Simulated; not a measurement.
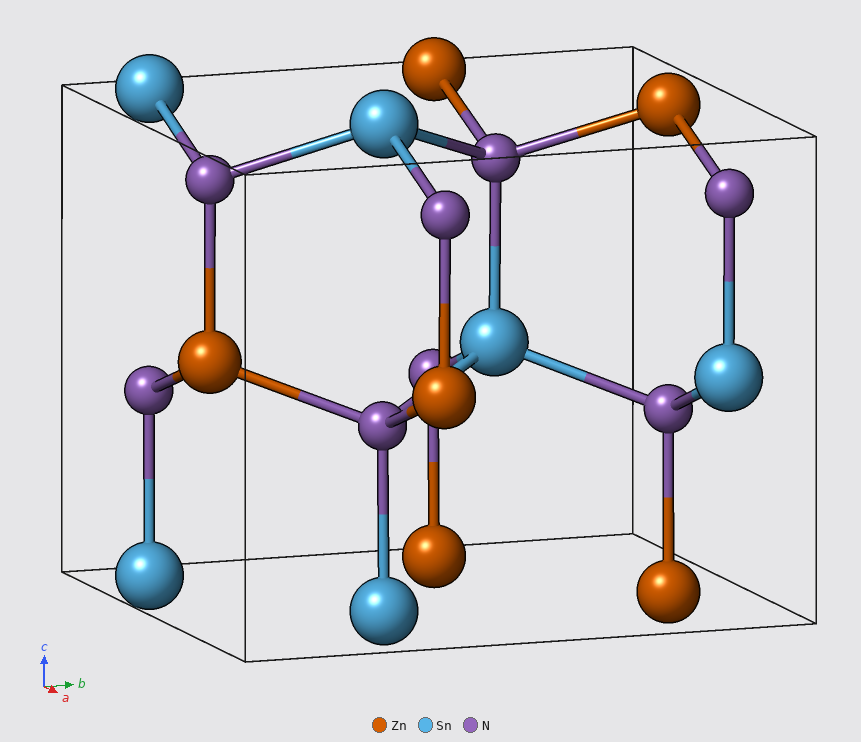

Ball-and-stick model, viewed slightly off an axis. Lines trace the edges of the conventional unit cell.

Cell: a = 5.854 Å, b = 6.737 Å, c = 5.481 Å, α = 90.00°, β = 90.00°, γ = 90.00°.

Bonding distances used: N–Sn up to 2.60 Å, N–Zn up to 2.51 Å (cut-off distances).

The composition is ZnSnN$_{2}$.

**State the space group and its number.**

Pna2_1 (No. 33), with Zn on 4a, Sn on 4a, N on 4a and N on 4a.

**What is the coordination of N?**

Each N has two Zn and two Sn in a tetrahedral arrangement (about 2.1 Å to Zn, 2.1 Å to Sn).

**Give the coordination environment of Sn.**

Each Sn has four N in a tetrahedral arrangement at about 2.1 Å.

**Describe the bonded network.**

The bonds build a three-dimensional framework.

Origin of the cell: a structure listed in the Materials Project. Earlier steps of the study may have refined or changed the cell and positions. It went into a calculation with the program.

Cost: the run behind this (16 atoms in its input) took 2.1 min of wall time on one thread of Intel Xeon at 2.5 GHz (Skylake/Cascade Lake), with a peak memory of 0.71 GiB. The host was shared, and the program was a development build.
